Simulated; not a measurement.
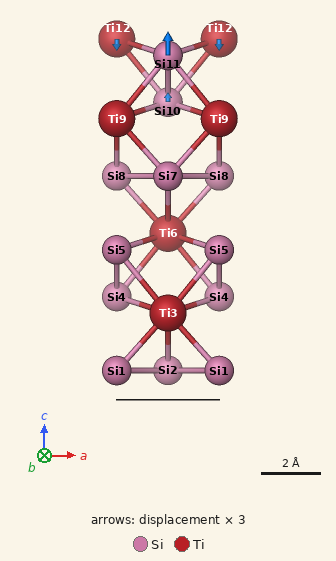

A constrained relaxation of a slab of composition TiSi2 (cut from the Cmcm phase). The starting structure is drawn; blue arrows show the displacements, 3 times their true length.

Style: ball-and-stick. Shown: the cell of the calculation, outlined in the plane, without the vacuum, along the b axis.

Case: clean slab, lower half held. The slab is the (0 1 0) face of TiSi2. 6 atoms are held fixed.

Level of theory: DFT PBEsol, scalar-relativistic, plane waves, PAW.

Input file:
```yaml
crystal:
  lattice:
    - [3.5170495999, 0.0, 0.0]
    - [0.0, 3.5556151813, 0.0]
    - [0.0, 0.0, 28.3828910987]
  atoms:
    - { symbol: Si, position: [0.0, 0.25, 0.2994761869] }
    - { symbol: Si, position: [0.5, 0.75, 0.2997397358] }
    - { symbol: Ti, position: [0.5, 0.25, 0.3689841543] }
    - { symbol: Si, position: [0.0, 0.75, 0.3889698838] }
    - { symbol: Si, position: [0.0, 0.25, 0.4453920613] }
    - { symbol: Ti, position: [0.5, 0.75, 0.4653777908] }
    - { symbol: Si, position: [0.5, 0.25, 0.5346222092] }
    - { symbol: Si, position: [0.0, 0.75, 0.5348857581] }
    - { symbol: Ti, position: [0.0, 0.25, 0.6041301766] }
    - { symbol: Si, position: [0.5, 0.75, 0.6241159061] }
    - { symbol: Si, position: [0.5, 0.25, 0.6805380836] }
    - { symbol: Ti, position: [0.0, 0.75, 0.7005238131] }
basis:
  ecutwfc: 420
kpoints:
  mp_grid: { grid: [8, 8, 1] }
hamiltonian:
  xc: pbesol
scf:
  occupations: { method: gaussian, width: 0.1 }
output:
  forces: true
  eigenvalues: true
  write_density: true
  write_potential: true
  elf: true
  volumetric_format: npy
relax:
  adjacent_minimum: "off"
  f_tol: 0.03
  max_steps: 70
  constraints: [{ sites: [0, 1, 2, 3, 4, 5] }]
efield:
  axis: 3
  dipole_correction: true
  ramp_width: 0.04
```

Launched with:
```bash
dft run input.yaml --threads 1 --pin off --max-ram 2560MiB --backend cpu --events-out ev --progress --plain --runs-dir out
```

Q: What did the optimiser do to the structure, and how much energy did it gain?

A: The largest move is that of Si11, 0.28 Å along the normal (+c). Largest moves by element: Si 0.28 Å, Ti 0.14 Å. The lattice vectors keep their values. Some distances before and after: Ti9–Si11 2.792 → 3.008 Å, Si10–Ti12 2.792 → 2.599 Å, Ti9–Ti12 3.263 → 3.140 Å, Si10–Si11 2.393 → 2.506 Å. Bond angles that change, for instance: Si11–Ti12–Si11 154.4° → 173.2°, Si10–Ti12–Si11 105.1° → 115.6°, Si10–Ti12–Si10 78.1° → 85.2°. The energy falls by 0.211 eV per cell of the calculation in 4 geometry steps. The largest force component left free by the constraints goes from 1.2 to 0.017 eV/Å.

Cost: a run of the PBEsol relaxation behind this (12 atoms in its input) took 4.1 min on one thread of Intel Xeon Platinum 8375C (Ice Lake), with a peak memory of 0.75 GiB. The host was shared with other jobs. The program was a development build.
